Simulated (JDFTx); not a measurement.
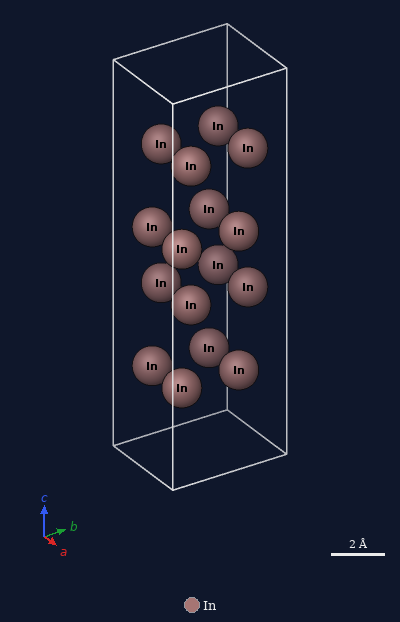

The structure as given in the input (spheres-only view of the 2 × 2 repeat of the cell, with the vacuum cut short, seen slightly off an axis). An atom can appear more than once, as a periodic image.

Fixed potential calculation of In (part 1 of 2)

In (slab, 4 atoms in the cell), computed with Kohn-Sham DFT of a periodic cell, PBE, PseudoDojo-SR-PBE-0.5-standard, no spin polarisation (JDFTx 1.7.0 (patched build)).

The structure derives from a Materials Project entry.

**Input**
```
lattice \
    6.3103126219    -3.1551563110     0.0000000000 \
    0.0000000000     5.4648910364     0.0000000000 \
    0.0000000000     0.0000000000    43.8557495898
coords-type Cartesian
ion In     3.1551563109     1.8216303455    14.1729459347 0
ion In     0.0000000000     3.6432606909    19.3538079353 0
ion In     3.1551563109     1.8216303455    24.5019416545 1
ion In     0.0000000000     3.6432606909    29.6828036551 1

ion-species pseudo/In.upf
elec-cutoff 35
elec-ex-corr gga-PBE
kpoint-folding 4 4 1
elec-smearing Fermi 0.0018374661
elec-n-bands 34
electronic-minimize nIterations 100 energyDiffThreshold 1e-06
coulomb-interaction Slab 001
coulomb-truncation-embed 0.000000 0.000000 21.927875
fluid LinearPCM
pcm-variant SCCS_g09
fluid-solvent H2O
fluid-cation Na+ 1
fluid-anion F- 1
target-mu -0.175284
initial-state neutral.$VAR
forces-output-coords Cartesian

dump-name charged.$VAR
dump End Ecomponents EigStats BandEigs Kpoints Forces ElecDensity Dtot KEdensity
```

Command:
```bash
jdftx -c 1 -i charged.in -o charged.out
```

**The program's output**
```
*************** JDFTx 1.7.0 (patched build) ***************

Input parsed successfully to the following command list (including defaults):
[... the input with its defaults ...]

---------- Setting up symmetries ----------

Found 24 point-group symmetries of the bravais lattice
Found 6 space-group symmetries with basis
Applied RMS atom displacement 4.71408e-11 bohrs to make symmetries exact.

---------- Initializing the Grid ----------
R =
[      6.31031     -3.15516            0  ]
[            0      5.46489            0  ]
[            0            0      43.8557  ]
unit cell volume = 1512.37
G =
[   0.995701   0.574868         -0  ]
[          0    1.14974          0  ]
[          0         -0   0.143269  ]
Minimum fftbox size, Smin = [  36  36  236  ]
Chosen fftbox size, S = [  36  36  240  ]

---------- Exchange Correlation functional ----------
Initalized PBE GGA exchange.
Initalized PBE GGA correlation.

---------- Setting up pseudopotentials ----------
Width of ionic core gaussian charges (only for fluid interactions / plotting) set to 0.300394

Reading pseudopotential file 'pseudo/In.upf':
  'In' pseudopotential, 'PBE' functional
  Generated using ONCVPSP code by D. R. Hamann
  13 valence electrons, 3 orbitals, 6 projectors, 1001 radial grid points, with lMax = 2
    4D    l: 2   occupation: 10.0   eigenvalue: -0.684392
    5S    l: 0   occupation:  2.0   eigenvalue: -0.301765
    5P    l: 1   occupation:  1.0   eigenvalue: -0.092561
  Core radius for overlap checks: 2.17 bohrs.

Initialized 1 species with 4 total atoms.

Folded 1 k-points by 4x4x1 to 16 k-points.

---------- Setting up k-points, bands, fillings ----------
Adding inversion symmetry to k-mesh for non-inversion-symmetric unit cell.
Reduced to 4 k-points under symmetry.
Computing the number of bands and number of electrons
Reading initial fillings from 'neutral.fillings'.
nElectrons:  52.000000   nBands: 34   nStates: 4

----- Setting up reduced wavefunction bases (one per k-point) -----
average nbasis = 14977.688 , ideal nbasis = 14957.361

---------- Setting up coulomb interaction ----------
Fluid mode embedding: using embedded box, but periodic Coulomb kernel.
(Fluid response is responsible for (approximate) separation between periodic images.)
Setting up double-sized grid for truncated Coulomb potentials:
R =
[      6.31031     -3.15516            0  ]
[            0      5.46489            0  ]
[            0            0      87.7115  ]
unit cell volume = 3024.75
G =
[   0.995701   0.574868         -0  ]
[          0    1.14974          0  ]
[          0         -0  0.0716347  ]
Chosen fftbox size, S = [  36  36  480  ]
Integer grid location selected as the embedding center:
   Grid: [  0  0  120  ]
   Lattice: [  0  0  0.5  ]
   Cartesian: [  0  0  21.9279  ]
Constructing Wigner-Seitz cell: 8 faces (6 quadrilaterals, 2 hexagons)
Range-separation parameter for embedded mesh potentials due to point charges: 0.539284 bohrs.

---------- Setting up ewald sum ----------
Optimum gaussian width for ewald sums = 4.579271 bohr.
Real space sum over 1805 unit cells with max indices [  9  9  2  ]
Reciprocal space sum over 4941 terms with max indices [  4  4  30  ]

---------- Allocating electronic variables ----------
Reading eigenvalues from 'neutral.eigenvals'.
Initializing wave functions:  reading from 'neutral.wfns'
----- createFluidSolver() ----- (Fluid-side solver setup)
   Initializing fluid molecule 'H2O'
     Initializing site 'O'
       Electron density: proportional to exp(-r/0.36935)*erfc((r-0.51523)/0.36823) with norm 6.826
       Charge density: gaussian nuclear width 0.478731 with net site charge 0.826
       Polarizability: cuspless exponential with width 0.32 and norm 3.73
       Hard sphere radius: 2.57003 bohrs
       Positions in reference frame:
         [ +0.000000 +0.000000 +0.000000 ]
     Initializing site 'H'
       Electron density: proportional to exp(-r/0.34641)*erfc((r-0)/0.390882) with norm 0.587
       Charge density: gaussian nuclear width 0.377945 with net site charge -0.413
       Polarizability: cuspless exponential with width 0.39 and norm 3.3
       Positions in reference frame:
         [ +0.000000 -1.441945 +1.122523 ]
         [ +0.000000 +1.441945 +1.122523 ]
     Net charge: 0   dipole magnitude: 0.927204
     Initializing spherical shell mfKernel with radius 2.61727 Bohr
     deltaS corrections:
       site 'O': -7.54299
       site 'H': -6.83917
   Initializing fluid molecule 'Na+'
     Initializing site 'Na'
       Electron density: proportional to exp(-r/0.19682)*erfc((r-0.71491)/0.41314) with norm 8.1383
       Charge density: gaussian nuclear width 0.365347 with net site charge -1
       Hard sphere radius: 1.86327 bohrs
       Positions in reference frame:
         [ +0.000000 +0.000000 +0.000000 ]
     Net charge: -1   dipole magnitude: 0
     Initializing gaussian mfKernel with width: 1.55004 Bohr
     deltaS corrections:
       site 'Na': -22.3555
   Initializing fluid molecule 'F-'
     Initializing site 'F'
       Electron density: proportional to exp(-r/0.38886)*erfc((r-0)/0.438782) with norm 8
       Charge density: gaussian nuclear width 0.374796 with net site charge 1
       Hard sphere radius: 2.39995 bohrs
       Positions in reference frame:
         [ +0.000000 +0.000000 +0.000000 ]
     Net charge: 1   dipole magnitude: 0
     Initializing gaussian mfKernel with width: 1.59012 Bohr
     deltaS corrections:
       site 'F': -9.04335

Correction to mu due to finite nuclear width = -0.00974711
   Cavity determined by rhoMin: 0.0001  rhoMax: 0.0015
   Effective cavity tension: 1.60576e-06 Eh/bohr^2 and pressure: 0 Eh/bohr^3 to account for cavitation and dispersion.
Reading fluid state from 'neutral.fluidState'

Shifting auxilliary hamiltonian by -0.036727 to set nElectrons=52.000000

-------- Electronic minimization -----------
	Linear fluid (dielectric constant: 78.4, screening length: 5.74355 Bohr) occupying 0.702768 of unit cell:	Completed after 23 iterations at
	FillingsUpdate:  mu: -0.175284000  nElectrons: 52.000000
ElecMinimize: Iter:   0  G: -217.525682619635433  |grad|_K:  1.483e-04  alpha:  1.000e+00
	Linear fluid (dielectric constant: 78.4, screening length: 5.74355 Bohr) occupying 0.709489 of unit cell:	Completed after 50 iterations at
	Linear fluid (dielectric constant: 78.4, screening length: 5.74355 Bohr) occupying 0.702932 of unit cell:	Completed after 48 iterations at
	FillingsUpdate:  mu: -0.175284000  nElectrons: 51.961290
	SubspaceRotationAdjust: set factor to 0.532
ElecMinimize: Iter:   1  G: -217.526345838663644  |grad|_K:  5.344e-05  alpha:  1.573e-02  linmin:  1.302e-02
	Linear fluid (dielectric constant: 78.4, screening length: 5.74355 Bohr) occupying 0.703104 of unit cell:	Completed after 23 iterations at
ElecMinimize: 	Predicted alpha/alphaT>3.000000, increasing alphaT to 4.717673e-02.
	Linear fluid (dielectric constant: 78.4, screening length: 5.74355 Bohr) occupying 0.703457 of unit cell:	Completed after 31 iterations at
ElecMinimize: 	Predicted alpha/alphaT>3.000000, increasing alphaT to 1.415302e-01.
	Linear fluid (dielectric constant: 78.4, screening length: 5.74355 Bohr) occupying 0.704587 of unit cell:	Completed after 33 iterations at
	Linear fluid (dielectric constant: 78.4, screening length: 5.74355 Bohr) occupying 0.704671 of unit cell:	Completed after 23 iterations at
	FillingsUpdate:  mu: -0.175284000  nElectrons: 51.928024
	SubspaceRotationAdjust: set factor to 0.304
ElecMinimize: Iter:   2  G: -217.527160143873459  |grad|_K:  4.089e-05  alpha:  1.483e-01  linmin: -3.530e-04
	Linear fluid (dielectric constant: 78.4, screening length: 5.74355 Bohr) occupying 0.706471 of unit cell:	Completed after 26 iterations at
	Linear fluid (dielectric constant: 78.4, screening length: 5.74355 Bohr) occupying 0.705041 of unit cell:	Completed after 26 iterations at
	FillingsUpdate:  mu: -0.175284000  nElectrons: 51.909400
	SubspaceRotationAdjust: set factor to 0.244
ElecMinimize: Iter:   3  G: -217.527272806922582  |grad|_K:  2.195e-05  alpha:  3.041e-02  linmin: -3.645e-03
	Linear fluid (dielectric constant: 78.4, screening length: 5.74355 Bohr) occupying 0.705213 of unit cell:	Completed after 24 iterations at
ElecMinimize: 	Predicted alpha/alphaT>3.000000, increasing alphaT to 9.122970e-02.
	Linear fluid (dielectric constant: 78.4, screening length: 5.74355 Bohr) occupying 0.705555 of unit cell:	Completed after 29 iterations at
ElecMinimize: 	Predicted alpha/alphaT>3.000000, increasing alphaT to 2.736891e-01.
	Linear fluid (dielectric constant: 78.4, screening length: 5.74355 Bohr) occupying 0.706568 of unit cell:	Completed after 33 iterations at
	Linear fluid (dielectric constant: 78.4, screening length: 5.74355 Bohr) occupying 0.707414 of unit cell:	Completed after 33 iterations at
	FillingsUpdate:  mu: -0.175284000  nElectrons: 51.875736
	SubspaceRotationAdjust: set factor to 0.184
ElecMinimize: Iter:   4  G: -217.527737129393927  |grad|_K:  3.922e-05  alpha:  4.340e-01  linmin: -1.213e-03
	Linear fluid (dielectric constant: 78.4, screening length: 5.74355 Bohr) occupying 0.713624 of unit cell:	Completed after 38 iterations at
	Linear fluid (dielectric constant: 78.4, screening length: 5.74355 Bohr) occupying 0.708541 of unit cell:	Completed after 36 iterations at
	FillingsUpdate:  mu: -0.175284000  nElectrons: 51.879889
	SubspaceRotationAdjust: set factor to 0.141
ElecMinimize: Iter:   5  G: -217.527983743727390  |grad|_K:  2.539e-05  alpha:  6.619e-02  linmin: -2.076e-03
	Linear fluid (dielectric constant: 78.4, screening length: 5.74355 Bohr) occupying 0.709090 of unit cell:	Completed after 24 iterations at
	Linear fluid (dielectric constant: 78.4, screening length: 5.74355 Bohr) occupying 0.709762 of unit cell:	Completed after 25 iterations at
	FillingsUpdate:  mu: -0.175284000  nElectrons: 51.879148
	SubspaceRotationAdjust: set factor to 0.0944
	SubspaceRotationAdjust: resetting CG because factor has changed by 0.094381
	Linear fluid (dielectric constant: 78.4, screening length: 5.74355 Bohr) occupying 0.709762 of unit cell:	Completed after 0 iterations at
ElecMinimize: 	State modified externally: resetting search direction.
ElecMinimize: Iter:   6  G: -217.528200198812613  |grad|_K:  2.405e-05  alpha:  1.514e-01
	Linear fluid (dielectric constant: 78.4, screening length: 5.74355 Bohr) occupying 0.709909 of unit cell:	Completed after 32 iterations at
	Linear fluid (dielectric constant: 78.4, screening length: 5.74355 Bohr) occupying 0.709909 of unit cell:	Completed after 15 iterations at
	FillingsUpdate:  mu: -0.175284000  nElectrons: 51.864496
	SubspaceRotationAdjust: set factor to 0.0846
ElecMinimize: Iter:   7  G: -217.528378501133801  |grad|_K:  9.987e-06  alpha:  1.511e-01  linmin: -1.281e-03
	Linear fluid (dielectric constant: 78.4, screening length: 5.74355 Bohr) occupying 0.710052 of unit cell:	Completed after 29 iterations at
	Linear fluid (dielectric constant: 78.4, screening length: 5.74355 Bohr) occupying 0.710253 of unit cell:	Completed after 30 iterations at
	FillingsUpdate:  mu: -0.175284000  nElectrons: 51.864300
	SubspaceRotationAdjust: set factor to 0.0982
ElecMinimize: Iter:   8  G: -217.528452687110274  |grad|_K:  8.342e-06  alpha:  3.628e-01  linmin: -2.321e-05
	Linear fluid (dielectric constant: 78.4, screening length: 5.74355 Bohr) occupying 0.710790 of unit cell:	Completed after 31 iterations at
	Linear fluid (dielectric constant: 78.4, screening length: 5.74355 Bohr) occupying 0.710854 of unit cell:	Completed after 20 iterations at
	FillingsUpdate:  mu: -0.175284000  nElectrons: 51.865785
	SubspaceRotationAdjust: set factor to 0.106
ElecMinimize: Iter:   9  G: -217.528510351904828  |grad|_K:  7.651e-06  alpha:  4.061e-01  linmin: -1.205e-04
```

Cost: the JDFTx run behind this (4 atoms in its input) took 4.3 min of wall time on one thread of Arm Neoverse V1. The host was shared with other jobs, which can slow a run.
